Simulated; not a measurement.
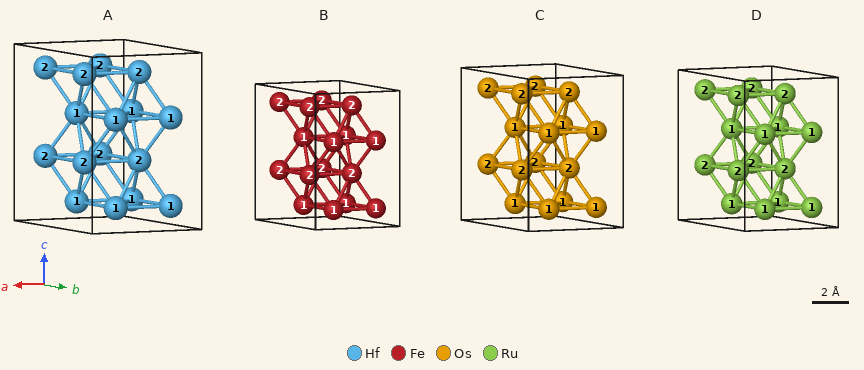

One structure type (space group P6_3/mmc for the parent) with different elements on its sites, each relaxed in cell and atoms to zero pressure (within 0.1 GPa). A ball-and-stick model of the cell of the calculation, repeated to show the pattern, seen from a free direction.

Method: DFT PBEsol, scalar-relativistic, plane waves, PAW. (plane-wave cutoff 420 eV; occupations gaussian; smearing width 0.1 eV; no spin polarisation) The k-mesh is chosen for each cell (18×18×8, 18×18×12, 18×18×10).

Question: Give the formulas, and rank the crystals by volume per atom, smallest first.

Answer: B = Fe (9.8 Å³), D = Ru (13.3 Å³), C = Os (13.9 Å³), A = Hf (21.6 Å³).

Run times: 4 of the runs behind this (PBEsol cell relaxation; inputs of 2 atoms) needed 19 to 40 s of wall time each, on one thread of Arm Neoverse V1 or Arm Neoverse V2. The hosts were shared, and the program was a development build.
